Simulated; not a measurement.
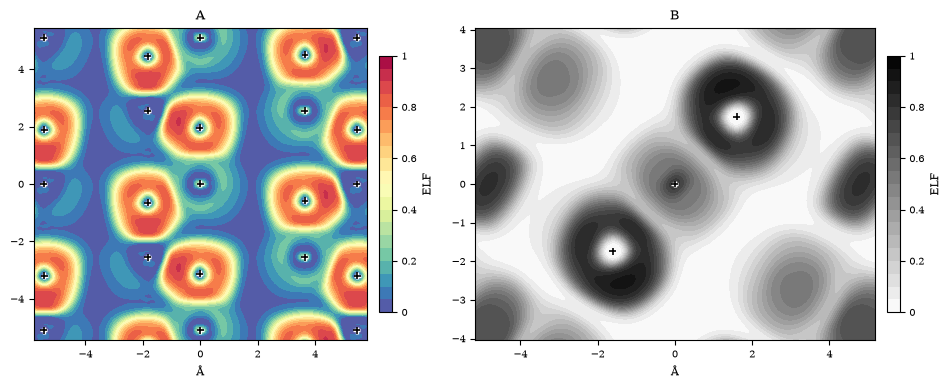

The ELF of 2 systems, each on a plane through atoms (crosses mark nuclei in the plane).

Level of theory: DFT r2SCAN, scalar-relativistic, plane waves, PAW.

System 1: AlGaN2, the (100) plane of the conventional cell. Space group Cc; a generated structure, not necessarily the stable one.

```xyz
32
Lattice="-6.2895 0.0000 -0.0034 0.0000 -10.9009 0.0000 0.0027 0.0000 5.0951" Properties=species:S:1:pos:R:3 pbc="T T T"
Al   -6.2761   -9.0864    5.0810
Al   -3.1314   -3.6360    5.0827
Al   -4.7194   -0.9018    5.0810
Al   -1.5746   -6.3523    5.0827
Ga   -4.7091   -6.3644    5.0857
Ga   -1.5643   -0.9139    5.0874
Ga   -3.1526   -9.0805    5.0869
Ga   -0.0078   -3.6301    5.0886
Al   -4.7207   -9.9990    2.5335
Al   -1.5760   -4.5486    2.5352
Ga   -3.1540   -1.8203    2.5394
Ga   -0.0092   -7.2708    2.5411
Al   -6.2775   -1.8144    2.5335
Al   -3.1328   -7.2649    2.5352
Ga   -4.7104   -4.5365    2.5382
Ga   -1.5657   -9.9869    2.5399
N    -6.2528   -9.1011    1.8834
N    -3.1080   -3.6507    1.8850
N    -4.7475   -0.8878    1.8936
N    -1.6028   -6.3382    1.8953
N    -4.6868   -6.3786    1.9398
N    -1.5420   -0.9282    1.9415
N    -3.1777   -9.0662    1.9511
N    -0.0329   -3.6158    1.9528
N    -4.7462  -10.0131    4.4412
N    -1.6014   -4.5627    4.4429
N    -3.1763   -1.8346    4.4986
N    -0.0316   -7.2850    4.5003
N    -6.2514   -1.7997    4.4309
N    -3.1066   -7.2502    4.4326
N    -4.6854   -4.5222    4.4874
N    -1.5407   -9.9727    4.4890
```

System 2: HgS, the (110) plane of the conventional cell. Space group P3₂21.

### Match each panel to its system.

Panel A is system 1, AlGaN2: the plane holds Al, Ga and N. Al–N (1.90 Å): the ELF peaks at about 0.90 between the atoms (a polar covalent bond). Panel B is system 2, HgS: the plane holds Hg and S. Hg–S (2.37 Å): the ELF peaks at about 0.85 in the valence shell of S, 0.8 Å from its nucleus, and is about 0.40 at the midpoint.

Run times: of two timed runs behind this (inputs of 6 to 16 atoms), the shorter took 11 s of wall time and the longer 2.9 min, on 4 threads of AMD EPYC (Zen 3) or Intel Xeon 6975P-C (Granite Rapids). Among them: r2SCAN cell relaxation, 2.9 min. Launch command: `dft run input.yaml --threads 4 --pin off --max-ram 10240MiB --backend cpu --events-out ev --progress --plain --runs-dir out`. The hosts were shared with other jobs. The program was a development build.
